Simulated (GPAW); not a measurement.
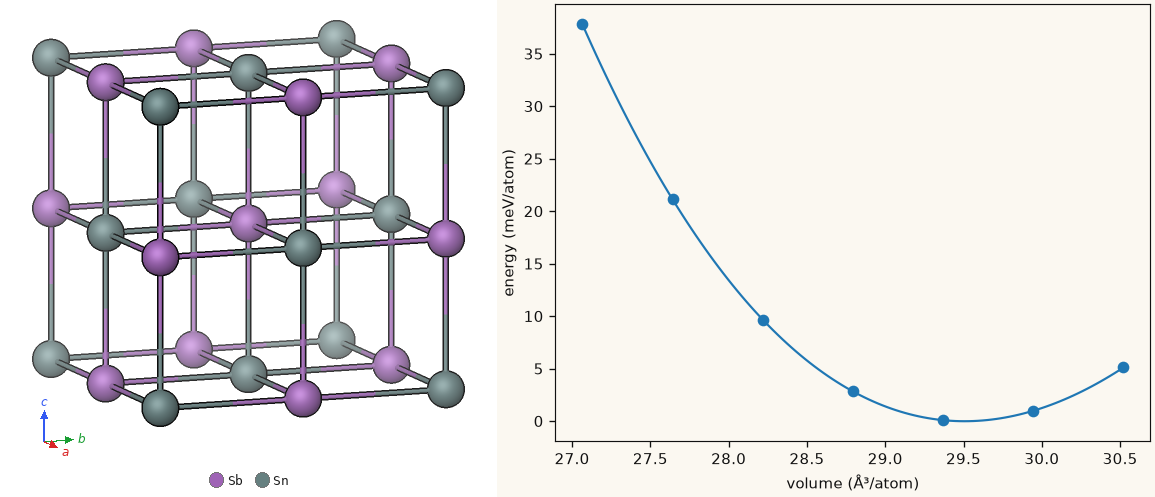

The figure shows the energy against volume for SnSb, space group Fm-3m (No. 225). The conventional cell is drawn beside the plot.

Structure:
```cif
data_structure
_symmetry_space_group_name_H-M 'P 1'
_symmetry_Int_Tables_number 1
_cell_length_a 4.3346
_cell_length_b 4.3346
_cell_length_c 4.3346
_cell_angle_alpha 60.000
_cell_angle_beta 60.000
_cell_angle_gamma 60.000
_cell_volume 57.59
loop_
_atom_site_label
_atom_site_type_symbol
_atom_site_fract_x
_atom_site_fract_y
_atom_site_fract_z
_atom_site_occupancy
Sb1 Sb 0.50000 0.50000 0.50000 1
Sn1 Sn 0.00000 0.00000 0.00000 1
```

Computed with GPAW 26.7.0: PAW DFT in plane waves, on a grid or in atomic orbitals, no spin polarisation; energies at scaled volumes of the given cell, shape and fractions fixed, counted from the fit's minimum, third-order Birch-Murnaghan fit. Level: PBE.

k mesh 8×8×8; occupations Fermi–Dirac; smearing width 0.05 eV; potentials GPAW PAW data sets (gpaw data 1.2.1); wave cutoff 600 eV; program settings basis pw.

This calculation gives: equilibrium volume 29.51 Å³/atom and bulk modulus 50.3 GPa.

Now Sb is replaced by Te on all its sites, which gives SnTe in the same structure. The second calculation uses k mesh 7×7×7. What happens?

The equilibrium volume rises from 29.51 to 32.69 Å³/atom (+11 %) and the bulk modulus falls from 50.3 to 40.3 GPa (−20 %).

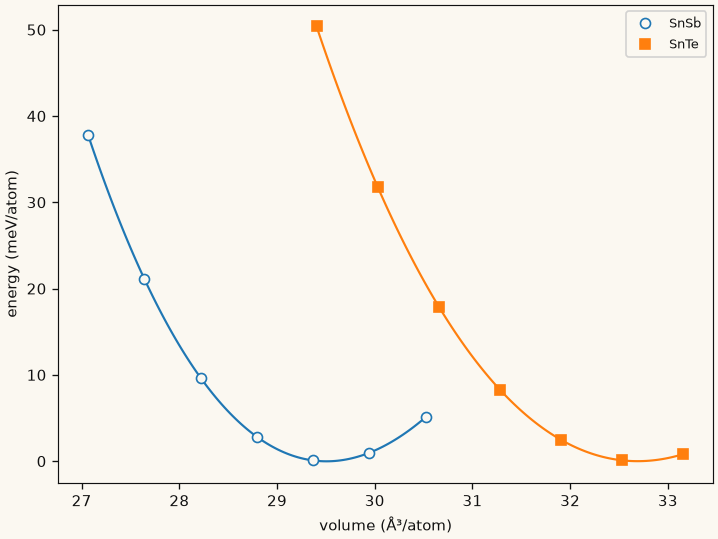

The two results together.

V0 and the bulk modulus come from third-order Birch–Murnaghan fits.

Of two timed runs behind this (PBE equation of state; inputs of 2 atoms), the shorter took 78 s of wall time and the longer 2.1 min, on one thread of Arm Neoverse V2 or Intel Xeon Platinum 8488C (Sapphire Rapids). The hosts were shared with other jobs, which can slow a run.
